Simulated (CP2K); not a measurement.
# Energy of TiP along an even scaling of the cell

System: TiP (P6₃/mmc, 4 atoms in the cell).
Method: Kohn-Sham DFT of a periodic cell, PBEsol, GTH-PBE with UZH-TZVP basis, no spin polarisation (CP2K 2026.2).

The 6 runs differ only in the geometry, by an even scaling of the cell at fixed fractional positions. The structure derives from a Materials Project entry.

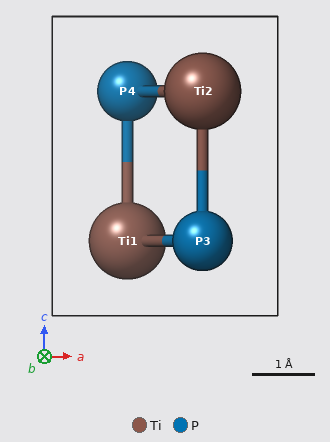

Figure 1. The structure of run 4 (ball-and-stick view of the cell of the calculation, along the b axis; atoms are numbered from 1 in the order of the input).

**Input of run 4**
```
&GLOBAL
  PROJECT tip_eos
  RUN_TYPE ENERGY_FORCE
  PRINT_LEVEL LOW
&END GLOBAL
&FORCE_EVAL
  METHOD QS
  STRESS_TENSOR ANALYTICAL
  &DFT
    BASIS_SET_FILE_NAME BASIS_MOLOPT_UZH
    POTENTIAL_FILE_NAME POTENTIAL_UZH
    WFN_RESTART_FILE_NAME previous-RESTART.kp
    &MGRID
      CUTOFF 450
      REL_CUTOFF 60
      NGRIDS 4
    &END MGRID
    &QS
      METHOD GPW
      EPS_DEFAULT 1.0E-10
    &END QS
    &KPOINTS
      SCHEME MONKHORST-PACK 7 7 6
      GAMMA_CENTERED T
      SYMMETRY T
      SYMMETRY_BACKEND SPGLIB
    &END KPOINTS
    &SCF
      SCF_GUESS RESTART
      EPS_SCF 1.0E-6
      MAX_SCF 100
      ADDED_MOS 20
      CHOLESKY OFF
      EPS_EIGVAL 1.0E-7
      &DIAGONALIZATION ON
        ALGORITHM STANDARD
      &END DIAGONALIZATION
      &MIXING ON
        METHOD BROYDEN_MIXING
        ALPHA 0.4
        BETA 1.5
        NBUFFER 8
      &END MIXING
      &SMEAR ON
        METHOD FERMI_DIRAC
        ELECTRONIC_TEMPERATURE [K] 580.226
      &END SMEAR
    &END SCF
    &XC
      &XC_FUNCTIONAL
        &GGA_X_PBE_SOL
        &END GGA_X_PBE_SOL
        &GGA_C_PBE_SOL
        &END GGA_C_PBE_SOL
      &END XC_FUNCTIONAL
    &END XC
    &PRINT
      &KPOINTS ON
      &END KPOINTS
      &MULLIKEN ON
      &END MULLIKEN
      &MO ON
        ENERGIES T
        OCCUPATION_NUMBERS T
        &EACH
          QS_SCF 0
        &END EACH
        ADD_LAST NUMERIC
      &END MO
    &END PRINT
  &END DFT
  &SUBSYS
    &CELL
      A 4.2619501230 0.0000000000 0.0000000000
      B -2.1309750615 3.6909570762 0.0000000000
      C 0.0000000000 0.0000000000 4.9031827149
      PERIODIC XYZ
    &END CELL
    &COORD
      Ti  -0.0000000002 2.4606380509 1.2257956787
      Ti  2.1309750617 1.2303190253 3.6773870362
      P   2.1309750617 1.2303190253 1.2257956787
      P   -0.0000000002 2.4606380509 3.6773870362
    &END COORD
    &KIND Ti
      BASIS_SET TZVP-MOLOPT-PBE-GTH-q12
      POTENTIAL GTH-PBE-q12
    &END KIND
    &KIND P
      BASIS_SET TZVP-MOLOPT-PBE-GTH-q5
      POTENTIAL GTH-PBE-q5
    &END KIND
    &PRINT
      &ATOMIC_COORDINATES ON
      &END ATOMIC_COORDINATES
      &CELL ON
      &END CELL
    &END PRINT
  &END SUBSYS
  &PRINT
    &FORCES ON
    &END FORCES
    &STRESS_TENSOR ON
    &END STRESS_TENSOR
  &END PRINT
&END FORCE_EVAL
```

Command:
```bash
OMP_NUM_THREADS=1 mpirun -n 3 cp2k.psmp -i tip_eos.inp -o tip_eos.out
```

Run 5 differs from it as follows:
```diff
-      A 4.2619501230 0.0000000000 0.0000000000
-      B -2.1309750615 3.6909570762 0.0000000000
-      C 0.0000000000 0.0000000000 4.9031827149
+      A 4.2896258993 0.0000000000 0.0000000000
+      B -2.1448129496 3.7149250015 0.0000000000
+      C 0.0000000000 0.0000000000 4.9350224559
-      Ti  -0.0000000002 2.4606380509 1.2257956787
-      Ti  2.1309750617 1.2303190253 3.6773870362
-      P   2.1309750617 1.2303190253 1.2257956787
-      P   -0.0000000002 2.4606380509 3.6773870362
+      Ti  -0.0000000002 2.4766166678 1.2337556140
+      Ti  2.1448129499 1.2383083337 3.7012668419
+      P   2.1448129499 1.2383083337 1.2337556140
+      P   -0.0000000002 2.4766166678 3.7012668419
```

**Results, with one run withheld**

| run | volume per atom (Å³) | free energy per atom, from the lowest run given (meV) | pressure (GPa) |
| --- | --- | --- | --- |
| 1 | 17.770 | 8.15 | 4.30 |
| 2 | 18.148 | 1.14 | 1.68 |
| 3 | 18.526 | 0.00 | −0.68 |
| 4 | 19.283 | 13.18 | −4.74 |
| 5 | 19.661 | ? | ? |
| 6 | 20.039 | 43.61 | −8.04 |

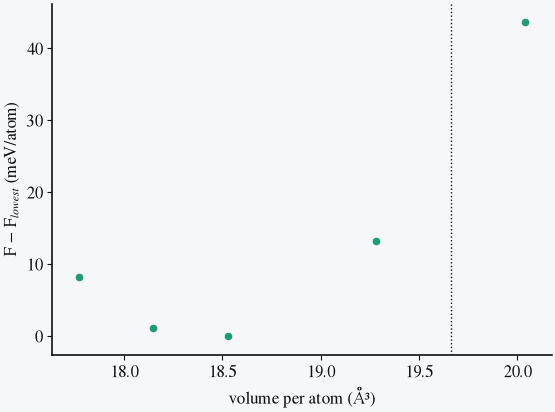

Figure 2. Free energy per atom of the runs given; the dotted line marks run 5.

Estimate the energy of run 5 from the others.

A cubic polynomial in V^(−2/3) (the Birch–Murnaghan form), fitted to the 5 runs given, misses them by at most 0.01 meV per atom. With x = V^(−2/3) − 0.14182 Å⁻², it reads F = 1.5675 − 2263 x + 7.0872e+05 x² + 2.69e+05 x³ (meV per atom). At run 5 it gives 26.45 meV per atom, and the run itself gives 26.45. The slope of the fit gives a pressure −dF/dV of −6.48 GPa there, and the run prints −6.48 GPa. The fit has its minimum at 18.412 Å³ per atom, where V d²F/dV² gives 113 GPa. Cell shape and fractional positions are held, so this is the stiffness under even scaling; the relaxed bulk modulus wasn't computed.

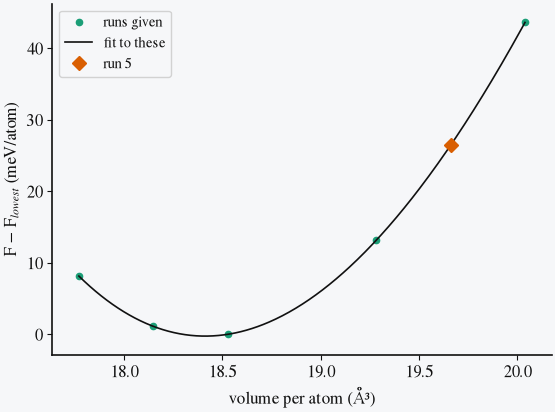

Figure 3. The fit and the withheld run.

**Some lines of the output (run 5)**
```
[...]
 CELL| Volume [angstrom^3]:                                            78.642734
 CELL_REF| Volume [angstrom^3]:                                        78.642734
                        Smear method:                                FERMI_DIRAC
  Step     Update method      Time    Convergence         Total energy    Change
  Fermi energy:                                                 0.27517121423284
  Total energy:                                              -129.21804159658512
  Total energy (extrapolated to T->0):                       -129.21748993277018
 MO| E(Fermi):            0.275171 a.u.          7.487790 eV
```

Timing: 6 timed runs behind this (PBEsol single point; inputs of 4 atoms) took 25 to 27 s of wall time each (median 27 s), on 3 MPI ranks of Arm Neoverse V2. The hosts were shared with other jobs.
